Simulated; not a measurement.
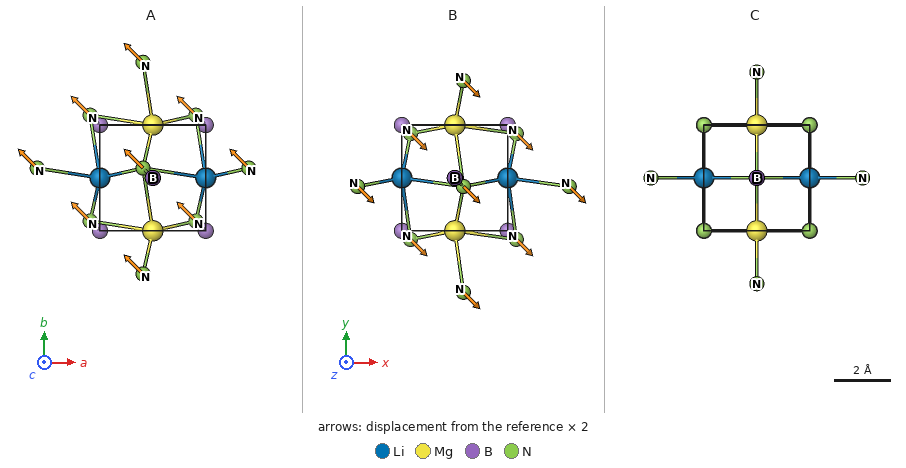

A scan of crystalline LiMgBN2 (I-4m2): the whole N sublattice is shifted rigidly, along Cartesian [1 -1 0], all else fixed. A ball-and-stick model of the conventional cell (2 times the calculation's cell), seen along the c axis. Orange arrows: displacements from the reference. Lengths and directions refer to the drawn axes.

Computed with an electronic-structure code, DFT PBE, scalar-relativistic, plane waves, PAW. (plane-wave cutoff 420 eV; k-point mesh 8 × 8 × 8; occupations gaussian; smearing width 0.05 eV; no spin polarisation). Energies (free energies at the smearing named) are counted from the cell as listed in its source, which wasn't relaxed.

### Order these geometries by energy, lowest first.

Lowest first: C (the displacement 0.00 Å, 0.00 eV/cell), B (the displacement 0.4375 Å, 1.84 eV/cell), A (the displacement −0.50 Å, 2.43 eV/cell). Over the whole scan: the lowest computed point lies at the displacement 0.00 Å (0.00 eV/cell). The end points stand at 2.43 eV/cell (−0.50 Å) and 2.43 eV/cell (0.50 Å). A fit over the points gives a curvature at zero of about 18 eV/Å² per cell. The well is symmetric. At the highest point the shortest interatomic distance is 1.43 Å, against 1.34 Å in the reference. The distortion takes the space group from I-4m2 to C2.

Time and hardware: 9 of the runs behind this (PBE single point; inputs of 5 atoms) took 2.9 to 7.6 s of wall time each (median 7.1 s), on one thread (processor not recorded). The program was a development build.
